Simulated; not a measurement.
Input file:

```
crystal:
  lattice:
    - [-1.573415, 1.573415, 1.573415]
    - [1.573415, -1.573415, 1.573415]
    - [1.573415, 1.573415, -1.573415]
  atoms:
    - { symbol: Mo, position: [0.0, 0.0, 0.0] }
basis:
  ecutwfc: 420
  fft_grid_basis: typed
kpoints:
  mp_grid: { grid: [16, 16, 16] }
hamiltonian:
  xc: pbe
scf:
  occupations: { method: gaussian, width: 0.05 }
output:
  forces: true
  stress: true
  eigenvalues: true
  bader: true
  write_density: true
  volumetric_format: npy
  elf: true
```

Command:

```sh
dft run input.yaml --threads 2 --pin off --max-ram 4096MiB --backend cpu --events-out ev --progress --plain --runs-dir out
```

The picture shows the conventional cell (a = 3.15 Å, b = 3.15 Å, c = 3.15 Å, α = 90.00°, β = 90.00°, γ = 90.00°).

Space group Im-3m; the calculation finds a residual pressure of about 3 GPa at this fixed cell.

The calculation used DFT PBE, scalar-relativistic, plane waves, PAW.

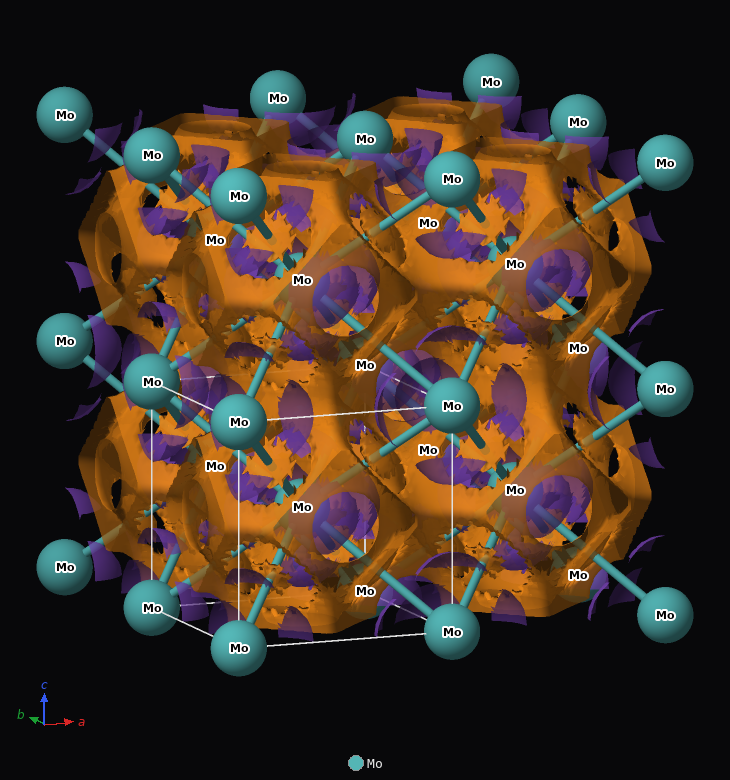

Mo. Bonding charge density, ρ(crystal) − Σ ρ(neutral atoms): orange surfaces at +0.06 and purple ones at −0.06 e/Å³, in the conventional cell, repeated, seen slightly off an axis (the regions close to the nuclei are left out). Cores are masked to 1.0 Å (Mo).

The plotted fields are those of the smooth pseudo-waves, so they aren't physical inside the PAW spheres.

### Read the map: where is density gained and where lost?

Mo–Mo (2.73 Å): Δρ is +0.07 e/Å³ at the midpoint.
- Over the whole cell, outside the masked cores, the largest gain, 0.07 e/Å³, lies 1.8 Å from a molybdenum nucleus, and the largest loss lies at the edge of the masked core of Mo.
- The rearranged charge, half the integral of |Δρ|, is about 0.45 e an atom.

### Metal or insulator at this level?

It is metallic at this level of theory.

The run took 2.5 s on 2 threads of AMD EPYC 9R45 96-Core Processor (Zen 5), on a shared host, peak memory 0.36 GiB.
